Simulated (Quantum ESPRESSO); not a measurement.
System: TiNi (space group Pm-3m).

Method: plane-wave DFT, collinear spins; energies at scaled volumes of the given cell, shape and fractions fixed, counted from the fit's minimum, third-order Birch-Murnaghan fit (Quantum ESPRESSO 7.5). All runs: collinear spin.

- occupations: Fermi–Dirac
- smearing width: 0.05 eV

Settings that differ: rev-vdW-DF2: density cutoff 5330 eV, wave cutoff 1330 eV, k mesh 5×5×5, potentials PseudoDojo-0.4.1-SR-PBE-standard; PBE: density cutoff 5990 eV, wave cutoff 748 eV, k mesh 9×9×9, potentials SSSP-1.3-efficiency-PBE.

Describe the result: the energy against volume, with one curve for each functional. The cases: rev-vdW-DF2; PBE.

The fitted equilibrium volumes, smallest first, are rev-vdW-DF2 13.368, PBE 13.645 Å³/atom. The fitted bulk moduli, smallest first, are PBE 159.0, rev-vdW-DF2 169.4 GPa.

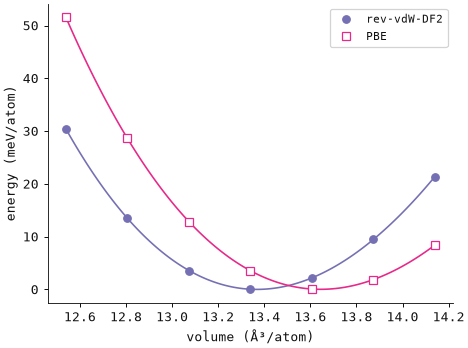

Caveats: coarse k mesh (rev-vdW-DF2); potentials made for another functional (rev-vdW-DF2).

Timing: 16 timed runs behind this (inputs of 2 atoms) took 71 s to 11 min of wall time each (median 92 s), on one thread of Arm Neoverse V1 or Arm Neoverse V2. The hosts were shared with other jobs.
